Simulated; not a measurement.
**Run report: AlCu$_{3}$, single-point calculation**

AlCu$_{3}$ (4 atoms in the cell), computed with DFT PBEsol, scalar-relativistic, plane waves, PAW, no spin polarisation.

The structure derives from a Materials Project entry. It belongs to a series of runs on one base structure; here: volume × 0.98, shape and atoms relaxed. Figures and captions count atoms from 1; the log counts them from 0 in places.

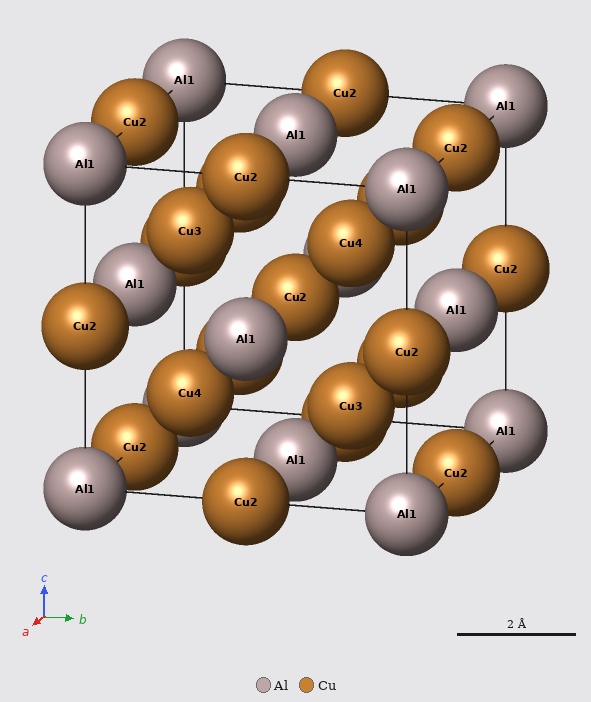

Fig. 1: The input geometry (spheres-only view of the cell 4 times as large as that of the calculation, set on its symmetry axes, seen slightly off an axis; atoms are numbered from 1 in the order of the input). An atom can appear more than once, as a periodic image.

Summary

```csv
quantity,value
outcome,converged
space group (tolerance 0.01 Å),Fm-3m (225)
electrons treated,60
free energy,−20291.6087 eV
Fermi energy,15.793 eV
gap on the k-point mesh,none (metallic)
pressure,3.20 GPa
largest force (length of the vector),under 0.001 eV/Å
hardware,"2 threads of Intel Xeon (Sapphire Rapids), 32 GiB of memory available, shared host"
wall time,2.2 s (CPU time 4.1 s)
peak memory,0.45 GiB
```

Notes

Results are sensitive to the k-point mesh.

Input file
```yaml
crystal:
  lattice:
    - [0.0, 2.8647053785, 2.8647053785]
    - [2.8647053785, 0.0, 2.8647053785]
    - [2.8647053785, 2.8647053785, 0.0]
  atoms:
    - { symbol: Al, position: [0.0, 0.0, 0.0] }
    - { symbol: Cu, position: [0.5, 0.5, 0.5] }
    - { symbol: Cu, position: [0.25, 0.25, 0.25] }
    - { symbol: Cu, position: [0.75, 0.75, 0.75] }
basis:
  ecutwfc: 420
kpoints:
  mp_grid: { grid: [12, 12, 12] }
hamiltonian:
  xc: pbesol
scf:
  occupations: { method: fermi_dirac, width: 0.15 }
output:
  forces: true
  stress: true
  eigenvalues: true
```

Launched with:
```bash
dft run input.yaml --threads 2 --pin off --max-ram 6144MiB --backend cpu --events-out ev --progress --plain --runs-dir out
```

What the program printed
```
Engine: dft, x86_64-unknown-linux-gnu
Pseudopotentials: kind: paw
Pseudopotential: Al, paw, valence charge 3, recommended cutoff 420 eV (normal), Al.paw
Pseudopotential: Cu, paw, valence charge 19, recommended cutoff 420 eV (normal), Cu.paw
Functional definition: PBEsol
  exchange = pbesol_x
  correlation = pbesol_c
Crystal: 4 atoms, lattice volume = 47.019 Å³
Basis set: ecut = 420 eV, 941 PW (Γ), exchange–correlation on 60×60×60 points (8 copies of the dense FFT grid, shifted against one another)
Bands: 36, of which v1, the nominal top of the filled ones, is band 30 counted from 1 (29 counted from 0)
Symmetry: 48 space group operations
Space group: Fm-3m (ITA 225), of the structure as read, at distance tolerance 3.6e-5 Å
k-points: 72 of 1728
Non-local potential: Al, projectors of the file, l = 0: 2, l = 1: 2, l = 2: 1
Non-local potential: Cu, projectors of the file, l = 0: 3, l = 1: 2, l = 2: 3, l = 3: 1
PAW form: soft (Blöchl's): semilocal exchange-correlation on the pseudo side does not see the compensation charge
PAW frozen core: Al, regenerated for the run's functional, and the local potential with it (the file was generated under x = pbe(κ = 0.804, μ = 0.2195149727645171), c = pbe(β = 0.06672455060314922))
PAW frozen core: Cu, regenerated for the run's functional, and the local potential with it (the file was generated under x = pbe(κ = 0.804, μ = 0.2195149727645171), c = pbe(β = 0.06672455060314922))
PAW one-centre angular grid: Al, 110 points (default); XC on 64 Gauss nodes
PAW one-centre angular grid: Cu, 590 points (default); XC on 64 Gauss nodes
Initial density: superposition of atomic densities (neutral atoms: chi_scale 0, normalization atom), corrected by the library's trained network
Initial wavefunctions: pseudopotential atomic-orbital guess
Functional: x = pbesol(κ = 0.804, μ = 0.12345679012345678), c = pbesol(β = 0.046)
SCF iter   1: F=—  HF=-20291.619669 eV  |F-HF|=—  |Δ(HF+E_count)|=         —  Δρ=1.37e-2  dr2=4.41e-2  ethr=1.77e-3  ⟨swp⟩=5.2  Hψ=8851  notcnv=0
preconditioner: auto → Kerker (q_TF=auto, 2.841 Å⁻¹)  [metal: Δε(μ)=0.054 eV  Ē_g=9.038 eV  σ=0.150 eV  W_gap=0.09  n_scr=14 (ndim 8)  ℏωp=32.5 eV  f_vac=0.000  D(μ)=1.02/eV (n_scr^D=8)]
SCF iter   2: F=—  HF=-20291.609439 eV  |F-HF|=—  |Δ(HF+E_count)|=   1.02e-2  Δρ=9.72e-4  dr2=4.46e-4  ethr=7.36e-5  ⟨swp⟩=2.0  Hψ=4580  notcnv=0
SCF iter   3: F=—  HF=-20291.608942 eV  |F-HF|=—  |Δ(HF+E_count)|=   4.97e-4  Δρ=1.43e-3  dr2=6.01e-4  ethr=7.43e-7  ⟨swp⟩=2.0  Hψ=4559  notcnv=0
SCF iter   4: F=—  HF=-20291.608738 eV  |F-HF|=—  |Δ(HF+E_count)|=   2.03e-4  Δρ=3.46e-4  dr2=4.91e-5  ethr=7.43e-7  ⟨swp⟩=2.2  Hψ=3431  notcnv=0
SCF iter   5: F=—  HF=-20291.608720 eV  |F-HF|=—  |Δ(HF+E_count)|=   1.83e-5  Δρ=2.29e-4  dr2=2.51e-5  ethr=8.19e-8  ⟨swp⟩=2.0  Hψ=4090  notcnv=0
SCF iter   6: F=—  HF=-20291.608714 eV  |F-HF|=—  |Δ(HF+E_count)|=   6.46e-6  Δρ=5.21e-5  dr2=1.89e-6  ethr=4.18e-8  ⟨swp⟩=2.4  Hψ=3685  notcnv=0
SCF iter   7: F=—  HF=-20291.608714 eV  |F-HF|=—  |Δ(HF+E_count)|=   1.91e-8  Δρ=1.13e-5  dr2=1.07e-7  ethr=3.15e-9  ⟨swp⟩=2.0  Hψ=3847  notcnv=0
SCF iter   8: F=-20291.608713 eV  HF=-20291.608713 eV  |F-HF|=3.13e-9  |Δ(HF+E_count)|=   3.43e-8  Δρ=3.12e-6  dr2=4.85e-9  ethr=1.67e-10  ⟨swp⟩=3.9  Hψ=7628  notcnv=0
SCF 1 converged in 8 iterations: F = -20291.608713 eV  dr2 = 4.85e-9
  greatest PAW one-centre occupation: 1.000 electrons in one spin orbital (limit 2), on the Cu atom at site 1 (counted from 0), in its partial waves of l = 0
```

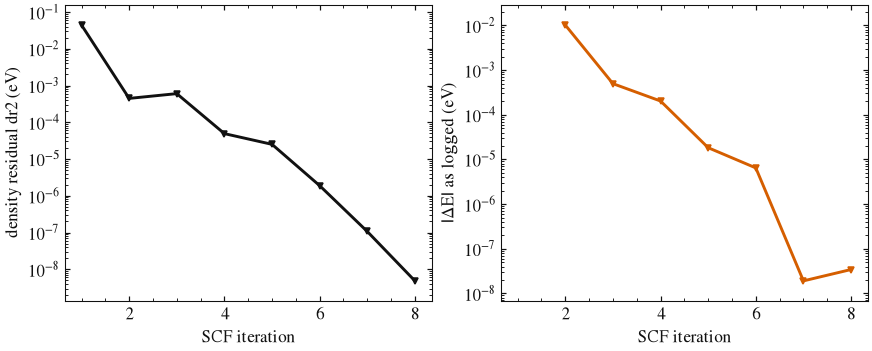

Fig. 2: Convergence of the self-consistent field: density residual dr2 and size of the energy change against the SCF iteration. The residual falls almost steadily, with no more than small rises.

```
SCF converged after 8 iterations
Free energy (F): -20291.608713 eV
Harris-Foulkes:  -20291.608713 eV  (|F-HF|=3.13e-9)
Internal energy: -20291.532723 eV  (E = F + TS)
E sigma→0 (E₀):  -20291.570718 eV
Entropy (-TS):   -0.075990 eV (-18.998 meV/atom)
Fermi energy:    15.792775 eV
--- Per-component energies (eV) ---
  E_band       = -1133.579023
  E_kinetic    = 927.683343
  E_local      = -13761.817590  (includes V_loc(G=0)·N_el)
  E_nonlocal   = 1180.968804
  E_hartree    = 6122.404360
  E_xc         = -309.712002
  E_vxc        = -379.603952  (∫ρ·V_xc dr)
  E_paw        = -5330.327442  (= ΣΔE_a)
  E_vpaw       = -1345.620038  (= ΣTr[D̂ρ^β])
  E_aug_tail   = 0.000701  (compensation charges beyond the density's cutoff)
  E_ewald      = -9121.370643
  E_core_change = 0.637746  (= ΣΔE_core)
  E_smearing   = -0.075990  (= −TS)
  E_closure    = -0.000000  (closes the sum)
  Σ components = -20291.608713   (vs F -20291.608713, Δ=0.00e0)
--- Forces (eV/Å), atoms counted from 1 ---
  atom   1  Al    -0.00000000     0.00000000    -0.00000000
  atom   2  Cu     0.00000000    -0.00000000    -0.00000000
  atom   3  Cu     0.00000000    -0.00000000     0.00000000
  atom   4  Cu    -0.00000000     0.00000000     0.00000000
  max |Σ_I F_I| component: 9.25e-18 eV/Å
--- Stress (GPa, compression-positive) ---
        3.204088      -0.000000      -0.000000
       -0.000000       3.204088       0.000000
       -0.000000       0.000000       3.204088
  P = ⅓ Tr σ = 3.2041 GPa (32.041 kbar)
--- Band table (eV; the first three rows and the last of 72) ---
  k-point 0: bands = ["-97.2072", "-97.2044", "-96.8881", "-54.7321", "-54.7321", "-54.7321", "-54.7231", "-54.7231", "-54.7231", "-54.4075", "-54.4075", "-54.4075", "4.8947", "10.9028", "10.9028", "11.0012", "11.0012", "11.0012", "11.8574", "11.8574", "11.8574", "12.9330", "12.9330", "12.9330", "13.1308", "13.1308", "13.2458", "13.2458", "19.5116", "19.5116", "19.5116", "20.0009", "20.0009", "20.0009", "21.0637", "22.4183"]
  k-point 1: bands = ["-97.2072", "-97.2044", "-96.8881", "-54.7324", "-54.7320", "-54.7320", "-54.7232", "-54.7232", "-54.7228", "-54.4076", "-54.4074", "-54.4074", "4.9930", "10.8760", "10.8760", "10.9604", "11.0719", "11.0719", "11.8489", "11.8489", "11.8607", "12.8557", "12.8742", "12.8742", "13.1637", "13.1637", "13.2382", "13.2382", "18.1544", "19.1300", "19.1300", "20.2527", "20.4378", "20.4378", "21.6272", "22.3253"]
  k-point 2: bands = ["-97.2070", "-97.2046", "-96.8882", "-54.7327", "-54.7318", "-54.7318", "-54.7237", "-54.7237", "-54.7223", "-54.4078", "-54.4073", "-54.4073", "5.2856", "10.8394", "10.8675", "10.8675", "11.2041", "11.2041", "11.8239", "11.8273", "11.8273", "12.6663", "12.7486", "12.7486", "13.1947", "13.1947", "13.2366", "13.2366", "16.5700", "18.7069", "18.7069", "20.0457", "20.6583", "20.6583", "21.8881", "22.2184"]
  k-point 71: bands = ["-97.2056", "-97.2056", "-96.8884", "-54.7390", "-54.7339", "-54.7288", "-54.7288", "-54.7185", "-54.7184", "-54.4080", "-54.4080", "-54.4055", "9.0303", "9.8473", "9.8473", "10.3645", "11.6930", "11.7321", "11.7681", "11.7681", "12.0406", "12.0406", "12.4802", "12.6200", "13.1743", "13.1743", "13.3460", "13.3560", "13.5341", "13.7511", "13.7511", "21.4088", "21.4088", "21.5087", "21.6063", "27.0389"]
```

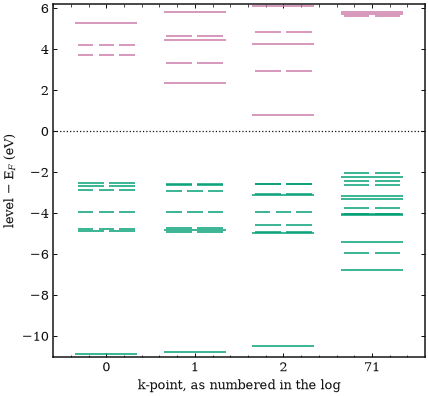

Fig. 3: Kohn–Sham levels near the Fermi level (dotted) at the few k-points that the log prints; levels within 0.02 eV of each other stand side by side. The system is metallic on the full mesh.
